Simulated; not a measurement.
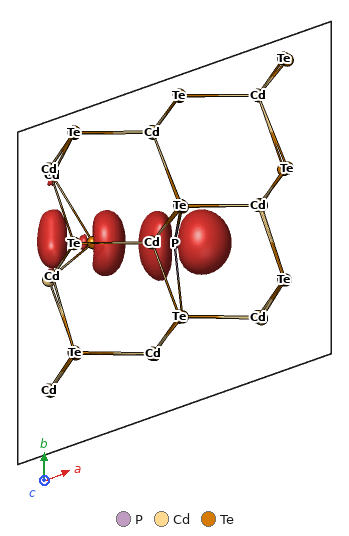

Figure. P on a cadmium site in CdTe (54-site supercell, relaxed). Density of the Kohn–Sham states between −0.29 and −0.23 eV from the Fermi level (set midway between the highest filled and lowest empty level), scaled to one electron: red surface at 0.01 1/Å³, in the supercell (defect at the centre) seen along the c axis.

Host space group F-43m; k mesh 1×1×1 (Γ alone, too coarse to place levels well against the band edges), Gaussian smearing of 0.05 eV; spin-polarised. The P atom has relaxed 0.7 Å away from where it was put; distances are from its end position. The defect started at one place with small seeded moments; other sites and spin states weren't tried.

Level of theory: DFT PBE, scalar-relativistic, plane waves, PAW.

In a PAW calculation such maps are meaningful between the atoms, not at the nuclei.

### Describe this state.

The state is localised: about 75 % of it stands above the even share that like atoms far from the site hold, and about 45 % lies on the four atoms within 2.7 Å of the site, out of 54. The largest shares are on the P atom at the site (35 %) and one Te atom 2.9 Å from the site (20 %).
Shares are sums over atomic cells sized by the Bader volumes.
Projected on a minimal set of atomic orbitals, a measure other than the cells, its character is P 3p (45 %), Te 5p (35 %) and Cd 5s (10 %).
The window holds 1 spin-orbital, filled, all of one spin.
The perfect supercell's gap on this k mesh is 0.8 eV (semilocal functionals narrow gaps, and a coarse mesh can miss the band edges).

Run times: 83 s (state densities), 16 s (perfect supercell) and 2.3 min (neutral defect), on 8 threads of Arm Neoverse V1 (shared host).
